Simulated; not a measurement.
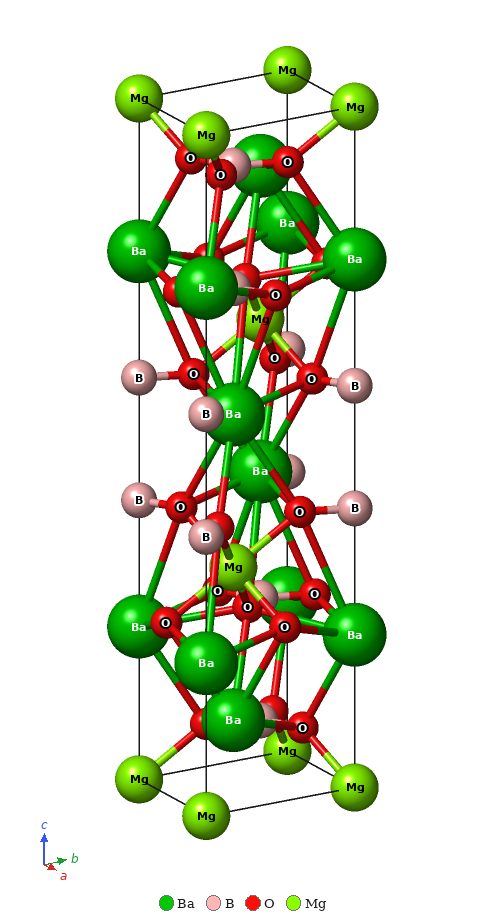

Structure drawing (ball-and-stick), viewed slightly off an axis. One conventional unit cell is framed, with atoms on its boundary repeated. Cell: a = 5.38 Å, b = 5.38 Å, c = 16.88 Å, α = 90.00°, β = 90.00°, γ = 120.00°.

Starting structure: a structure as deposited in the Crystallography Open Database, scaled to 102.2 % of the listed volume. This is the structure after a relaxation with the program, DFT, PAW plane waves, PBE.

### What can be read from this drawing?

It has the composition Ba₂MgB₂O₆. The space group is R-3m (No. 166); the lattice is rhombohedral (trigonal R). With Z = 3, the cell contains 6 Ba, 3 Mg, 6 B, 18 O.

Method used: DFT, PAW plane waves, PBE. It ran with 420 eV cutoff, k-points about 0.35 Å⁻¹ apart, Fermi-Dirac smearing of 0.1 eV, no spin polarisation.

### Classify it as metallic or gapped, with the value.

An insulator at this level, with a gap of 4.66 eV on the k-mesh.

### What net charge does each kind of atom have (Bader)?

Ba +1.56 e; Mg +1.76 e; B +2.31 e; O -1.58 e.

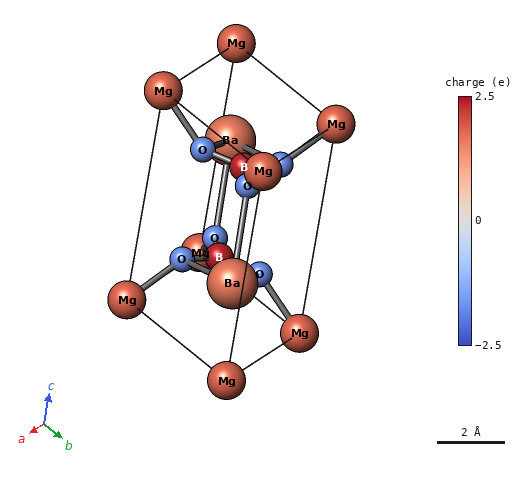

The atoms coloured by those charges. The run's cell of 11 atoms is drawn, so axes and origin can differ from the first picture.

### Are forces and stress small enough to call this relaxed?

Yes. All forces vanish to within 0.01 eV/Å. The pressure is 0.0 GPa, close to zero.

The run behind this (11 atoms in its input) took 67 s of wall time on 2 threads of Arm Neoverse V1, with a peak memory of 0.41 GiB. The command was `dft run input.yaml --threads 2 --pin off --max-ram 3584MiB --backend cpu --events-out ev --progress --plain --runs-dir out`. The host was shared, so the time is rough. The program was a development build.
